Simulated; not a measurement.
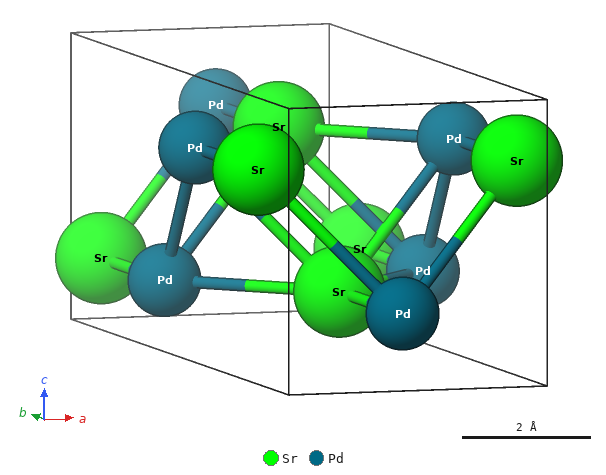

Drawn in the ball-and-stick manner and seen slightly off an axis. Lines trace the edges of the conventional unit cell.

Cell dimensions are a = 4.252 Å, b = 11.339 Å, c = 4.522 Å, α = 90.00°, β = 90.00°, γ = 90.00°.

### Determine the stoichiometry.

SrPd. The cell holds 4 Sr, 4 Pd, counting shared atoms by their share.

### Lattice type?

Base-centred orthorhombic.

### Determine the space group.

Cmcm (No. 63), with Sr on 4c and Pd on 4c.

### What kind of network do the bonds form?

The bonds build a three-dimensional framework.

The structure comes from a structure listed in the Materials Project. Earlier steps of the study may have refined or changed the cell and positions. It was run through an electronic-structure code as a DFT input.

Timing: the PBEsol single point behind this (4 atoms in its input) took 47 s of wall time on 2 threads (processor not recorded). The program was a development build.
